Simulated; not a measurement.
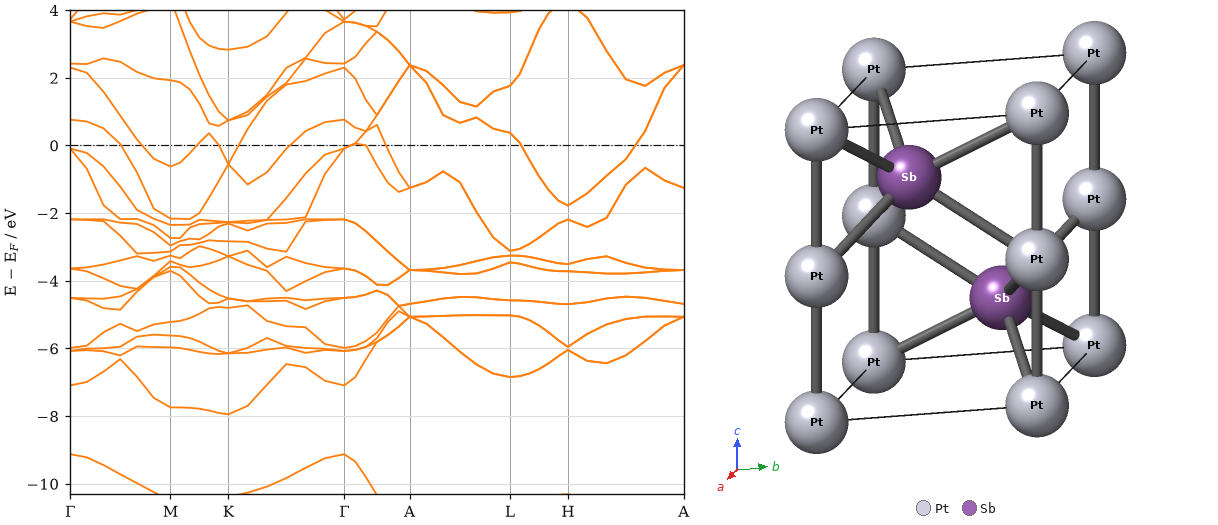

Band structure, beside the structure. Energies are counted from the Fermi level. The path runs straight from each named point to the next. The path has few k points, so lines between them are rough.

Structure: NiAs-type PtSb, space group P6_3/mmc, 4 atoms in the cell; a = 4.120 Å, c = 5.470 Å (hexagonal axes).

Computed with an electronic-structure code: LDA, all-electron LAPW, no spin polarisation, no spin-orbit coupling, 8×8×5 k mesh, Fermi-Dirac smearing of 0.05 eV.

**Is there a gap at the Fermi level?**

A metal: bands cross the Fermi level along this path.

**Which levels at K lie nearest to the Fermi level?**

At K the nearest levels lie 0.55 eV below and 0.74 eV above the Fermi level.

Spin-orbit coupling is left out, which matters for Pt and Sb. Bands are joined in order of energy, so crossings between the computed points show as kinks or gaps.

Timing: the LDA band structure behind this (4 atoms in its input) needed 55 s on 2 threads of AMD EPYC (Zen 3), with a peak memory of 0.62 GiB. The host was shared, so the time is rough. The program was a development build.
